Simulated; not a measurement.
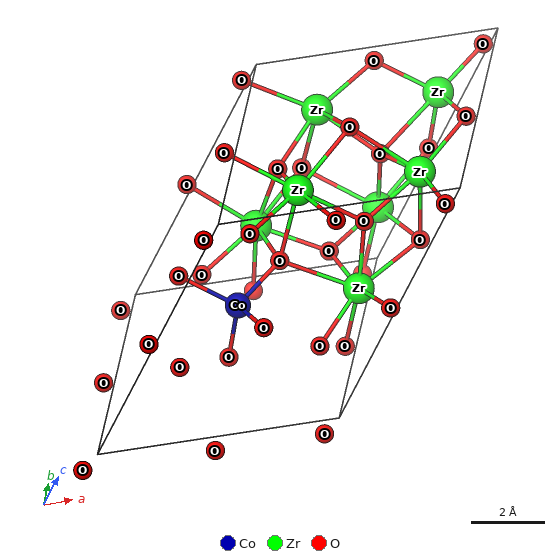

Crystal structure, ball-and-stick style, seen from a general direction. The lines enclose the supercell; boundary atoms appear with their images. The host is ZrO2, in a cell of 24 sites, and the cell carries a charge of +1.

Q: Identify the point defect.

A: Cobalt on a zirconium site (a substitutional impurity). It is bonded to four O in a tetrahedral arrangement at about 1.9 Å. Not all metal-metal contacts are counted.

Run with DFT PBE, scalar-relativistic, plane waves, PAW and these settings: E_cut = 420 eV, 2×2×2 k-mesh, Gaussian smearing of 0.01 eV, collinear spins.

Q: Does the cell have a net magnetic moment?

A: Yes, 6.0 μB in the cell.

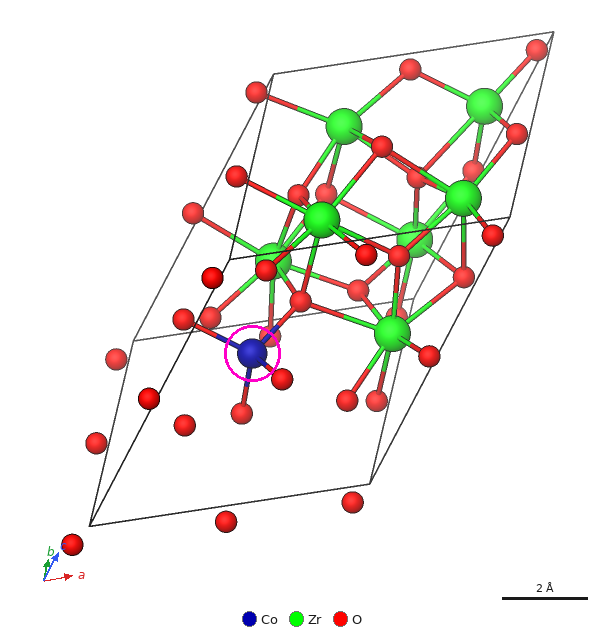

The same cell with a ring at the defect's site.

The atoms were relaxed in the host's cell with DFT PBE, scalar-relativistic, plane waves, PAW.

A run of the PBE relaxation behind this (24 atoms in its input) took 35 s (wall time) on 4 threads of Arm Neoverse V1, with a peak memory of 1.3 GiB. The machine was shared with other jobs. The program was a development build.
